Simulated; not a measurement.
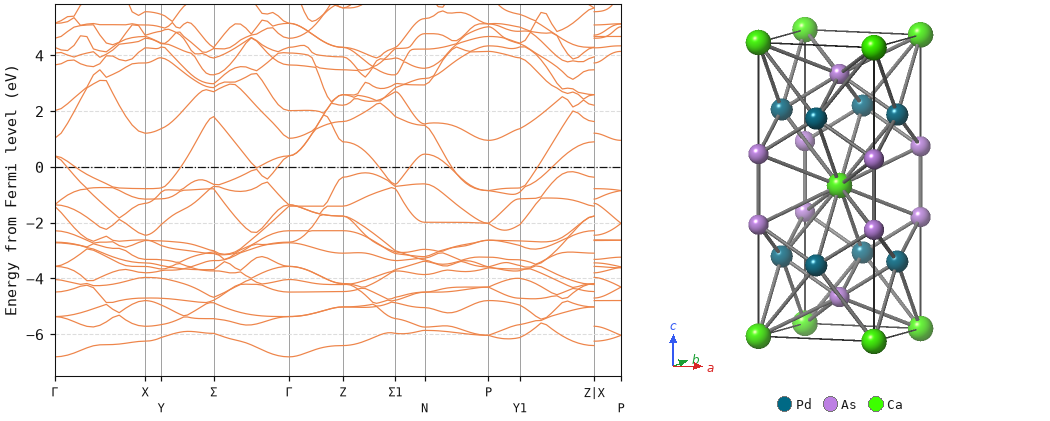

Describe the figure.

Band structure of CaPd₂As₂, space group I4/mmm, 5 atoms in the primitive cell (a = 4.310 Å, c = 10.227 Å (tetragonal axes)), beside the structure. Computed with an electronic-structure code: r2SCAN, built-in PAW, no spin polarisation, no spin-orbit coupling, 9×9×9 k mesh, 500 eV cutoff, Fermi-Dirac smearing of 0.05 eV. Energies are counted from the Fermi level.

A metal: bands cross the Fermi level along this path. At Z the nearest levels lie 0.37 eV below and 0.90 eV above the Fermi level.

Spin-orbit coupling is left out, which matters for As. The PAW data sets were made with another functional. The cell is a database's computed one. Bands are joined in order of energy, so crossings between the computed points show as kinks or gaps. In reduced coordinates of the cell that was run, X is (0, 0, 0.5), Y is (−0.089, 0.089, 0.5), Σ is (−0.294, 0.294, 0.294), Z is (0.5, 0.5, −0.5), Σ1 is (0.294, 0.706, −0.294), N is (0, 0.5, 0), P is (0.25, 0.25, 0.25) and Y1 is (0.5, 0.5, −0.089).

Timing: the r2SCAN band structure behind this (5 atoms in its input) needed 16 s of wall time on 2 threads of Intel Xeon 6975P-C (Granite Rapids), with a peak memory of 1.2 GiB. The host was shared with other jobs. The program was a development build.
